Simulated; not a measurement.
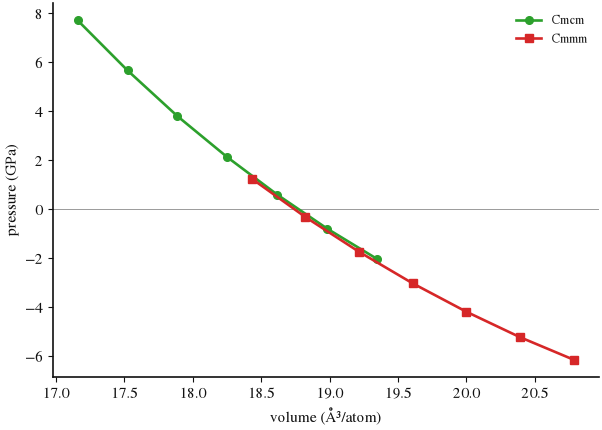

The plot gives the computed pressure against volume, with one curve for each structure, for Ge.

Calculation: plane-wave DFT, no spin polarisation; energies at scaled volumes of the given cell, shape and fractions fixed, counted from the fit's minimum, third-order Birch-Murnaghan fit. Level: r2SCAN.

- occupations: Fermi–Dirac
- smearing width: 0.05 eV
- potentials: built-in PAW
- wave cutoff: 500 eV
- density cutoff: 2000 eV

Settings that differ: Cmcm: k mesh 10×10×6; Cmmm: k mesh 11×11×10.

The numbers behind the figure:

Cmcm:
```json
{"volume (Å³/atom)": "17.16", "pressure (GPa)": "7.72"}
{"volume (Å³/atom)": "17.52", "pressure (GPa)": "5.67"}
{"volume (Å³/atom)": "17.89", "pressure (GPa)": "3.80"}
{"volume (Å³/atom)": "18.25", "pressure (GPa)": "2.12"}
{"volume (Å³/atom)": "18.62", "pressure (GPa)": "0.59"}
{"volume (Å³/atom)": "18.98", "pressure (GPa)": "-0.80"}
{"volume (Å³/atom)": "19.35", "pressure (GPa)": "-2.04"}
```

Cmmm:
```json
{"volume (Å³/atom)": "18.43", "pressure (GPa)": "1.25"}
{"volume (Å³/atom)": "18.82", "pressure (GPa)": "-0.32"}
{"volume (Å³/atom)": "19.21", "pressure (GPa)": "-1.74"}
{"volume (Å³/atom)": "19.61", "pressure (GPa)": "-3.03"}
{"volume (Å³/atom)": "20.00", "pressure (GPa)": "-4.19"}
{"volume (Å³/atom)": "20.39", "pressure (GPa)": "-5.23"}
{"volume (Å³/atom)": "20.78", "pressure (GPa)": "-6.15"}
```

Note: the atomic fractions, and in a volume scan the shape, are frozen while scaling, which makes layered, chain and framework solids too stiff.

Cost: of two timed runs behind this (r2SCAN equation of state), the shorter took 56 s of wall time and the longer 1.9 min, on 2 threads of Intel Xeon at 2.5 GHz (Skylake/Cascade Lake). The hosts were shared with other jobs. The program was a development build.
